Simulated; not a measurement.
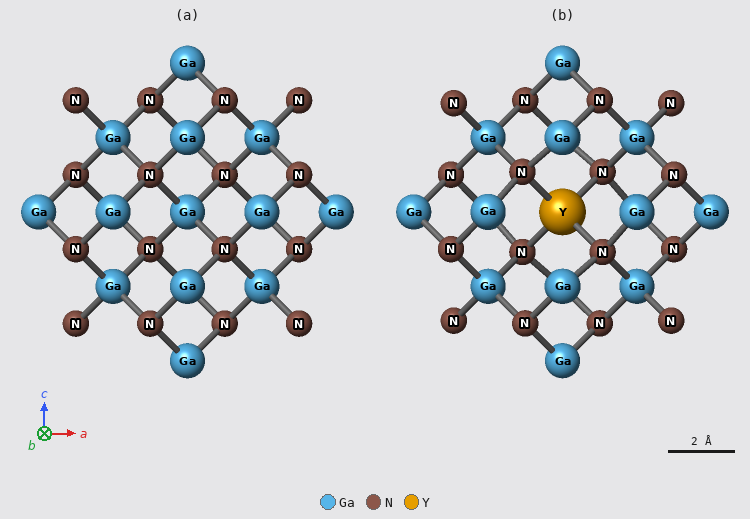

Left: perfect GaN. Right: the same region with one point defect, after relaxing the atoms in a supercell of 16 sites. Style: ball-and-stick. Shown: the atoms within 5.2 Å of one point, in a slice 5.0 Å thick across the line of sight, along the b axis.

Computed with DFT PBE, scalar-relativistic, plane waves, PAW. Settings: plane-wave cutoff 420 eV; k-point mesh 3 × 3 × 3; occupations gaussian; smearing width 0.01 eV; no spin polarisation. The cell is small and the k-mesh coarse, so the numbers are rough. The axes drawn are those of the host's conventional cell.

### What kind of defect was made?

A gallium atom is replaced by yttrium.

The charge state of the cell is 0.

### What does the relaxation do around it?

In the host the Ga atom has 4 N at 1.97 Å; the Y atom ends with 4 N at 2.12 Å. Of the host's atoms, a nitrogen atom moves furthest from its site, by 0.15 Å. Relaxing the atoms from the host's sites lowers the energy by 1.55 eV. At a tolerance of 0.02 Å the relaxed supercell has space group F-43m.

Wall-clock times with 16 atoms in the input, where recorded: PBE single point, 2.4 s; PBE relaxation, 10 s. They ran on 4 threads of Arm Neoverse V1. This isn't a like-for-like benchmark. The machines were shared with other jobs. The program was a development build.
